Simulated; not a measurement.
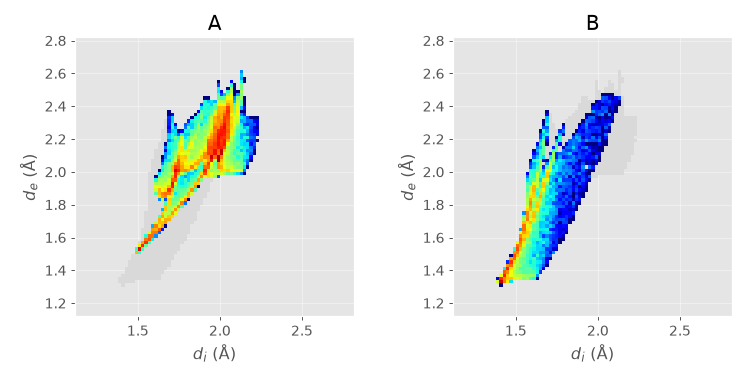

Fingerprint plots of the Hirshfeld surface computed for one Se$_{2}$ unit (covalently bonded non-metal atoms) in ZrSe$_{3}$ (P2_1/m, No. 11), each panel colouring one kind of contact over the whole plot in grey. The kinds are Se···Se, Se···Zr, in shuffled order.

The surface is where the fragment's share of the procrystal density (the sum of the densities of spherically averaged neutral Hartree-Fock atoms) equals one half. d_i and d_e are the distances from the surface to the nearest nucleus inside and outside. From Rb on the atoms have core potentials, so only their outer electrons count.

Origin of the cell: the end point of a relaxation with DFT, PBEsol, plane waves, PAW.

```
Zr Se
1.0
     5.38136    0.00000    0.00000
     0.00000    3.72117    0.00000
    -1.22516    0.00000    9.38570
Zr Se
2 6
Cartesian
  0.7326 0.9303 6.1613
  3.4236 2.7909 3.2244
  -0.4434 2.7909 7.7720
  4.5996 0.9303 1.6137
  1.9311 2.7909 7.7441
  2.2251 0.9303 1.6416
  0.7312 2.7909 4.1674
  3.4250 0.9303 5.2183
```

Q: Which panel shows which contact, and what share of the surface does each take?

A: A: Se···Se, 73 % of the area, smallest d_i + d_e about 3.0 Å. B: Se···Zr, 27 % of the area, smallest d_i + d_e about 2.7 Å.

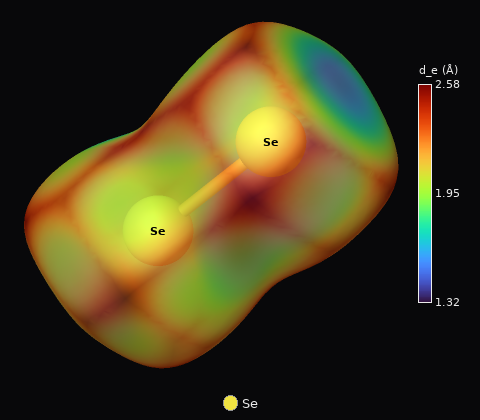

Hirshfeld surface computed for one Se$_{2}$ unit (covalently bonded non-metal atoms) in ZrSe3 (P2_1/m, No. 11), coloured by d_e.

Run time: the PBEsol relaxation behind this (8 atoms in its input) took 34 s on 2 threads of AMD EPYC 7R13 (Zen 3), with a peak memory of 0.99 GiB. The command was `dft run input.yaml --threads 2 --pin off --max-ram 20275MiB --backend cpu --events-out ev --progress --plain --runs-dir out`. The host was shared with other jobs. The program was a development build.
